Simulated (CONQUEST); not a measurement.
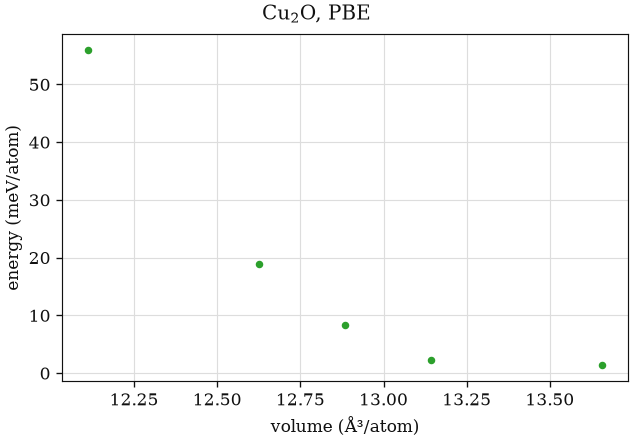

Plotted: energy against volume for Cu₂O, space group Pn-3m (No. 224).

Structure:
```
CELL_PARAMETERS angstrom
4.26000 0.00000 0.00000
0.00000 4.26000 0.00000
0.00000 0.00000 4.26000
ATOMIC_POSITIONS crystal
Cu 0.75000 0.25000 0.25000
Cu 0.25000 0.75000 0.25000
Cu 0.75000 0.75000 0.75000
Cu 0.25000 0.25000 0.75000
O 0.50000 0.50000 0.50000
O 0.00000 0.00000 0.00000
```

Calculation (CONQUEST 1.3): DFT in numerical atomic orbitals with pseudopotentials, no spin polarisation; energies at scaled volumes of the given cell, shape and fractions fixed, counted from the fit's minimum, third-order Birch-Murnaghan fit. Level: PBE.

k mesh 6×6×6; occupations Fermi–Dirac; smearing width 0.05 eV; potentials PseudoDojo NC PBE; program settings basis DZ, grid points 48,48,48.

The points at volume 12.37 Å³/atom and 13.40 Å³/atom are left out of the plot. What values does the calculation give there?

```csv
volume (Å³/atom),energy (meV/atom)
12.37,34.59
13.40,-0.03
```

Keep in mind: small atomic basis.

Time and hardware: the PBE equation of state behind this took 9.6 min of wall time on one thread of Intel Xeon Platinum 8488C (Sapphire Rapids). The host was shared with other jobs.
